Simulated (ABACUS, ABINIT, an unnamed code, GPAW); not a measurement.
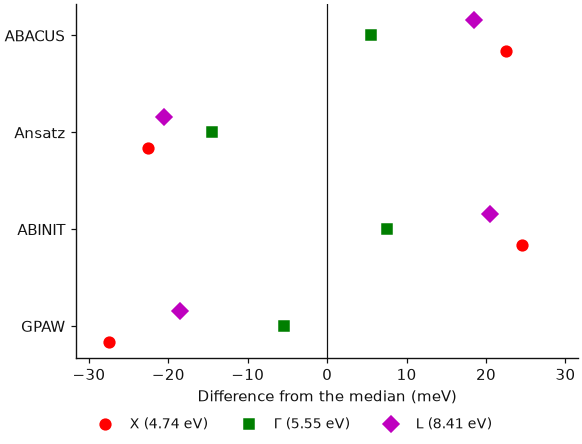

Lowest conduction level at each named k point, counted from the valence-band top at Γ, for diamond-type C, space group Fd-3m (No. 227), 2 atoms in the primitive cell; cubic a = 3.567 Å. Four programs ran LDA (no spin polarisation, no spin-orbit coupling) on the same cell and 10×10×10 k mesh. The plot shows each result less the median of the plane-wave runs, which the legend gives. The smallest gap over all k points computed is less than these values: 4.14 eV in the unnamed code, from the valence top at Γ to the conduction bottom at (0, 0.4, 0.4) in reduced coordinates.

What spread should one expect between these programs?

The plane-wave programs (unnamed code, ABINIT, ABACUS and GPAW) agree within 53 meV at these points.

| program | kind | valence electrons | X (eV) | Γ (eV) | L (eV) |
| --- | --- | --- | --- | --- | --- |
| GPAW | plane waves | 8 | 4.708 | 5.548 | 8.388 |
| ABINIT | plane waves | 8 | 4.760 | 5.561 | 8.427 |
| unnamed code | plane waves | 8 | 4.713 | 5.539 | 8.386 |
| ABACUS | plane waves | 8 | 4.758 | 5.559 | 8.425 |

Settings. the program's PAW data sets (release 1.2.1) made for this functional, 600 eV cutoff, Fermi-Dirac smearing of 0.05 eV (GPAW). PseudoDojo NC SR LDA v0.4.1 standard, 1007 eV cutoff, Fermi-Dirac smearing of 0.05 eV (ABINIT 10.8.3 (patched build)). Unnamed-code PAW, 420 eV cutoff, fixed occupations (unnamed code). PseudoDojo NC SR 0.4.1 LDA stringent, 1116 eV cutoff, Fermi-Dirac smearing of 0.05 eV (ABACUS).

LDA, GGA and most meta-GGA functionals understate gaps. At ambient pressure diamond is metastable; the stable form of carbon is graphite. The unnamed code: the PAW data sets were made with another functional.

Wall times: LDA phonon run in the unnamed code, 11 s on 2 threads. Time covers all that its run computed. The hosts were shared, and the unnamed code was a development build.
